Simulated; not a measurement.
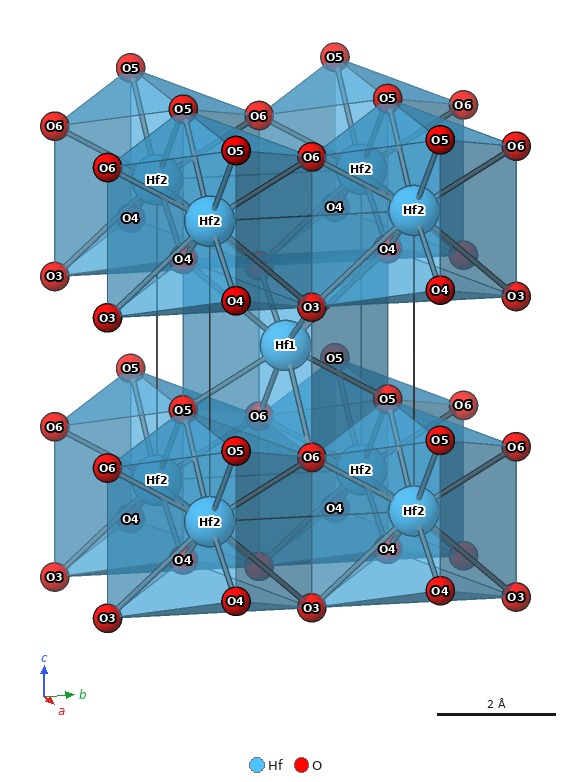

The structure as given in the input (polyhedral view of the cell of the calculation, seen slightly off an axis; polyhedra are completed across the faces of the cell; atoms are numbered from 1 in the order of the input).

# HfO2: one change and its effect

System: HfO2 (P4₂/nmc, 6 atoms in the cell).
Method of run A: DFT r2SCAN, scalar-relativistic, plane waves, PAW, no spin polarisation.

The structure derives from a Materials Project entry. Text and figures count atoms from 1; the logs count them from 0 in places.

Input, run A:
```yaml
crystal:
  lattice:
    - [3.5768243322, 0.0, 0.0]
    - [0.0, 3.5768243322, 0.0]
    - [0.0, 0.0, 5.2026739537]
  atoms:
    - { symbol: Hf, position: [0.5, 0.5, 0.5] }
    - { symbol: Hf, position: [0.0, 0.0, 0.0] }
    - { symbol: O, position: [0.0, 0.5, 0.6961635346] }
    - { symbol: O, position: [0.5, 0.0, 0.8038364654] }
    - { symbol: O, position: [0.5, 0.0, 0.3038364654] }
    - { symbol: O, position: [0.0, 0.5, 0.1961635346] }
basis:
  ecutwfc: 500
kpoints:
  mp_grid: { grid: [6, 6, 6] }
hamiltonian:
  xc: r2scan
scf:
  occupations: { method: gaussian, width: 0.02 }
output:
  forces: true
  stress: true
  eigenvalues: true
```

Command:
```bash
dft run input.yaml --threads 1 --pin off --max-ram 2560MiB --backend cpu --events-out ev --progress --plain --runs-dir out
```

Hardware: 1 thread of Intel Xeon @ 2.50GHz (Skylake/Cascade Lake), 32 GiB of memory available, shared host.

Output, shortened to warnings, some set-up lines, iterations and results (run A):
```
Basis set: ecut = 500 eV, 1707 PW (Γ), exchange–correlation on 108×108×160 points (64 copies of the dense FFT grid, shifted against one another)
Symmetry: 16 space group operations
k-points: 40 of 216
Initial density: superposition of atomic densities (neutral atoms: chi_scale 0, normalization atom), corrected by the library's trained network
[...]
SCF iter   1: F=—  HF=-33752.469906 eV  |F-HF|=—  |Δ(HF+E_count)|=         —  Δρ=1.07e-2  dr2=6.16e-2  dr2_τ=4.29e-1  ethr=1.77e-3  ⟨swp⟩=6.2  Hψ=5974  notcnv=0
SCF iter   2: F=—  HF=-33752.581076 eV  |F-HF|=—  |Δ(HF+E_count)|=   1.11e-1  Δρ=5.71e-3  dr2=1.64e-2  dr2_τ=2.45e-3  ethr=8.11e-5  ⟨swp⟩=2.1  Hψ=3867  notcnv=0  defer=144
SCF iter   3: F=—  HF=-33752.580022 eV  |F-HF|=—  |Δ(HF+E_count)|=   1.05e-3  Δρ=3.46e-3  dr2=3.23e-3  dr2_τ=7.85e-4  ethr=2.15e-5  ⟨swp⟩=2.0  Hψ=2912  notcnv=0  defer=64
SCF iter   4: F=—  HF=-33752.580244 eV  |F-HF|=—  |Δ(HF+E_count)|=   2.22e-4  Δρ=9.43e-4  dr2=3.62e-4  dr2_τ=6.64e-5  ethr=4.25e-6  ⟨swp⟩=2.0  Hψ=2255  notcnv=0  defer=64
SCF iter   5: F=—  HF=-33752.580275 eV  |F-HF|=—  |Δ(HF+E_count)|=   3.09e-5  Δρ=1.66e-4  dr2=8.96e-6  dr2_τ=1.80e-6  ethr=4.76e-7  ⟨swp⟩=2.0  Hψ=3092  notcnv=0  defer=64
SCF iter   6: F=—  HF=-33752.580294 eV  |F-HF|=—  |Δ(HF+E_count)|=   1.87e-5  Δρ=1.99e-5  dr2=2.37e-7  dr2_τ=5.55e-8  ethr=1.18e-8  ⟨swp⟩=2.0  Hψ=3101  notcnv=0  defer=64
SCF iter   7: F=-33752.580294 eV  HF=-33752.580294 eV  |F-HF|=5.13e-9  |Δ(HF+E_count)|=   5.46e-8  Δρ=6.57e-6  dr2=3.12e-8  dr2_τ=3.40e-9  ethr=1.32e-10  ⟨swp⟩=8.8  Hψ=7492  …
SCF 1 converged in 7 iterations: F = -33752.580294 eV  dr2 = 3.12e-8
SCF converged after 7 iterations
Free energy (F): -33752.580294 eV
Harris-Foulkes:  -33752.580294 eV  (|F-HF|=5.13e-9)
Internal energy: -33752.580294 eV  (E = F + TS)
E sigma→0 (E₀):  -33752.580294 eV
Fermi energy:    17.124802 eV
--- Per-component energies (eV) ---
  E_band       = 16.194774
  E_kinetic    = 1550.247255
  E_local      = -11685.105653  (includes V_loc(G=0)·N_el)
  E_nonlocal   = -2304.665582
  E_hartree    = 5355.825171
  E_xc         = -862.151410
  E_vxc        = -1010.843919  (∫ρ·V_xc dr)
  E_paw        = -14543.146214  (= ΣΔE_a)
  E_vpaw       = 2699.584499  (= ΣTr[D̂ρ^β])
  E_aug_tail   = 0.004053  (compensation charges beyond the density's cutoff)
  E_vtau       = 55.327009  (kinetic-family band-sum trace: ∫τ·v_τ [+ j·A + Jᵃ·Aᵃ] dr)
  E_ewald      = -11264.103194
  E_core_change = 0.515280  (= ΣΔE_core)
  E_smearing   = -0.000000  (= −TS)
  E_closure    = 0.000000  (closes the sum)
  Σ components = -33752.580294   (vs F -33752.580294, Δ=0.00e0)
--- Forces (eV/Å), atoms counted from 1 ---
  atom   1  Hf    -0.00000000     0.00000000    -0.00000000
  atom   2  Hf     0.00000000     0.00000000     0.00000000
  atom   3  O     -0.00000000     0.00000000    -0.00003709
  atom   4  O      0.00000000     0.00000000     0.00003709
  atom   5  O     -0.00000000     0.00000000     0.00003709
  atom   6  O      0.00000000     0.00000000    -0.00003709
  max |Σ_I F_I| component: 0.00e0 eV/Å
--- Stress (GPa, compression-positive) ---
       -0.010725       0.000000      -0.000000
        0.000000      -0.010725       0.000000
       -0.000000       0.000000      -0.011001
  P = ⅓ Tr σ = -0.0108 GPa (-0.108 kbar)
```

For run B the input was changed thus:
```diff
+  hubbard: { sites: [{ species: Hf, l: d, u_eff: 1.0 }], double_counting: fll }
```

How does run B compare with run A?

The total energies belong to different models, so their difference says nothing on which is more stable or more accurate. The gap on the mesh goes from 5.26 to 5.42 eV. The pressure goes from −0.01 to 1.40 GPa. The largest force goes from 0.000 to 0.069 eV/Å. U penalises partly filled orbitals: filled states of the shell move down and empty ones up, so the larger U gives the wider gap. The SCF takes 9 iterations against 7. The two runs start from different initial densities, which also moves the count.

Output, shortened to warnings, some set-up lines, iterations and results (run B):
```
Basis set: ecut = 500 eV, 1707 PW (Γ), exchange–correlation on 108×108×160 points (64 copies of the dense FFT grid, shifted against one another)
Symmetry: 16 space group operations
k-points: 40 of 216
Initial density: superposition of atomic densities (chi_scale 0.1, normalization cell, long waves of neutral atoms under a Hubbard term (reshape's long-wave potential 0.00 eV rms, cloud 2.41 Å wide))
[...]
SCF iter   1: F=—  HF=-33751.185503 eV  |F-HF|=—  |Δ(HF+E_count)|=         —  Δρ=8.18e-2  dr2=3.31e0  dr2_τ=3.98e-1  ethr=3.10e-3  ⟨swp⟩=5.8  Hψ=5717  notcnv=0
SCF iter   2: F=—  HF=-33750.952310 eV  |F-HF|=—  |Δ(HF+E_count)|=   2.33e-1  Δρ=4.35e-2  dr2=9.87e-1  dr2_τ=9.35e-2  ethr=3.10e-3  ⟨swp⟩=2.0  Hψ=3830  notcnv=0  defer=138
SCF iter   3: F=—  HF=-33751.003005 eV  |F-HF|=—  |Δ(HF+E_count)|=   5.07e-2  Δρ=2.11e-2  dr2=2.44e-1  dr2_τ=2.66e-2  ethr=1.30e-3  ⟨swp⟩=2.0  Hψ=3081  notcnv=0  defer=138
SCF iter   4: F=—  HF=-33750.941873 eV  |F-HF|=—  |Δ(HF+E_count)|=   6.11e-2  Δρ=6.19e-3  dr2=1.89e-2  dr2_τ=1.24e-3  ethr=3.21e-4  ⟨swp⟩=2.9  Hψ=3518  notcnv=0  defer=138
SCF iter   5: F=—  HF=-33750.948281 eV  |F-HF|=—  |Δ(HF+E_count)|=   6.41e-3  Δρ=1.71e-3  dr2=2.03e-3  dr2_τ=3.06e-4  ethr=2.49e-5  ⟨swp⟩=2.0  Hψ=3404  notcnv=0  defer=138
SCF iter   6: F=—  HF=-33750.948304 eV  |F-HF|=—  |Δ(HF+E_count)|=   2.31e-5  Δρ=7.53e-4  dr2=2.64e-4  dr2_τ=5.45e-5  ethr=2.67e-6  ⟨swp⟩=2.0  Hψ=3003  notcnv=0  defer=138
SCF iter   7: F=—  HF=-33750.948272 eV  |F-HF|=—  |Δ(HF+E_count)|=   3.21e-5  Δρ=2.96e-4  dr2=4.15e-5  dr2_τ=2.84e-6  ethr=3.48e-7  ⟨swp⟩=2.0  Hψ=3216  notcnv=0  defer=138
SCF iter   8: F=—  HF=-33750.948279 eV  |F-HF|=—  |Δ(HF+E_count)|=   7.89e-6  Δρ=3.92e-5  dr2=7.18e-7  dr2_τ=2.72e-7  ethr=5.46e-8  ⟨swp⟩=2.0  Hψ=3360  notcnv=0  defer=138
SCF iter   9: F=-33750.948280 eV  HF=-33750.948280 eV  |F-HF|=2.76e-9  |Δ(HF+E_count)|=   9.45e-7  Δρ=8.98e-6  dr2=3.23e-8  dr2_τ=2.69e-9  ethr=1.32e-10  ⟨swp⟩=11.2  Hψ=9233  …
SCF 1 converged in 9 iterations: F = -33750.948280 eV  dr2 = 3.23e-8
SCF converged after 9 iterations
Free energy (F): -33750.948280 eV
Harris-Foulkes:  -33750.948280 eV  (|F-HF|=2.76e-9)
Internal energy: -33750.948280 eV  (E = F + TS)
E sigma→0 (E₀):  -33750.948280 eV
Fermi energy:    17.286228 eV
--- Per-component energies (eV) ---
  E_band       = 15.778418
  E_kinetic    = 1550.625176
  E_local      = -11683.743496  (includes V_loc(G=0)·N_el)
  E_nonlocal   = -2304.502373
  E_hartree    = 5354.294052
  E_xc         = -862.368322
  E_vxc        = -1011.086862  (∫ρ·V_xc dr)
  E_hubbard    = 1.618839  (on-site DFT+U / exact-exchange correction)
  E_vhub       = 1.166907  (the Hubbard potential's part of the band-sum identity)
  E_paw        = -14543.288304  (= ΣΔE_a)
  E_vpaw       = 2699.416062  (= ΣTr[D̂ρ^β])
  E_aug_tail   = 0.004061  (compensation charges beyond the density's cutoff)
  E_vtau       = 55.309993  (kinetic-family band-sum trace: ∫τ·v_τ [+ j·A + Jᵃ·Aᵃ] dr)
  E_ewald      = -11264.103194
  E_core_change = 0.515280  (= ΣΔE_core)
  E_smearing   = -0.000000  (= −TS)
  E_closure    = -0.000000  (closes the sum)
  Σ components = -33750.948280   (vs F -33750.948280, Δ=0.00e0)
--- Forces (eV/Å), atoms counted from 1 ---
  atom   1  Hf    -0.00000000     0.00000000     0.00000000
  atom   2  Hf     0.00000000     0.00000000     0.00000000
  atom   3  O     -0.00000000     0.00000000     0.06856557
  atom   4  O      0.00000000     0.00000000    -0.06856557
  atom   5  O     -0.00000000     0.00000000    -0.06856557
  atom   6  O      0.00000000     0.00000000     0.06856557
  max |Σ_I F_I| component: 2.78e-17 eV/Å
--- Stress (GPa, compression-positive) ---
        1.511695       0.000000      -0.000000
        0.000000       1.511695       0.000000
       -0.000000       0.000000       1.162970
  P = ⅓ Tr σ = 1.3955 GPa (13.955 kbar)
Occupation matrices written to [file]
```

The two runs side by side:

```tsv
quantity	run A	run B
outcome	converged	converged
free energy per atom (eV)	−5625.4300	−5625.1580
gap on the mesh (eV)	5.26	5.42
pressure (GPa)	−0.01	1.40
largest force (eV/Å)	0.000	0.069
SCF iterations	7	9
irreducible k-points	40	40
plane waves at Γ	1707	1707
wall time (shared host)	17 s	23 s
```

For both runs: Spin–orbit coupling is left out, which matters for Hf.
